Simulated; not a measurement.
System: CsAu.

```xyz
2
Lattice="4.6257 0.0000 0.0000 0.0000 4.6257 0.0000 0.0000 0.0000 3.6080" Properties=species:S:1:pos:R:3 pbc="T T T"
Cs    2.3128    2.3128    1.8040
Au    0.0000    0.0000    0.0000
```

Space group P4/mmm; computed pressure about −2 GPa in this cell.

The calculation used DFT LDA, scalar-relativistic, plane waves, PAW.

Predict the valence pseudo-density and electron localisation function between the atoms.

Cs–Au (3.74 Å): ρ at the midpoint is about 0.07 e/Å³; the ELF is about 0.05 at the midpoint: no shared electron pair shows on this line.

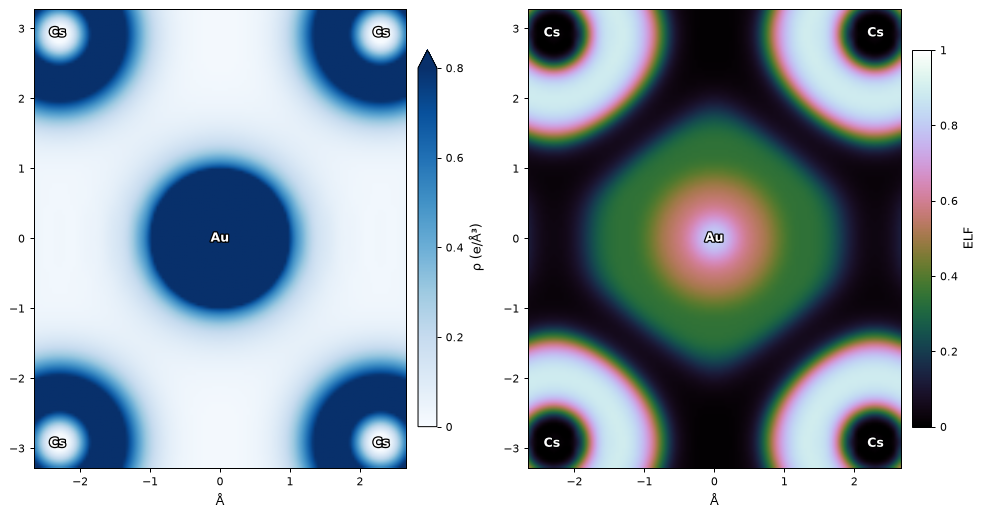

Computed valence pseudo-density and electron localisation function on the (101̄) plane of the conventional cell, in this order. 

In a PAW calculation such maps are meaningful between the atoms, not at the nuclei.

A run of the LDA single point behind this (2 atoms in its input) took 5.8 s (wall time) on one thread of Arm Neoverse V2, with a peak memory of 0.36 GiB. The host was shared, so the time is rough. The program was a development build.
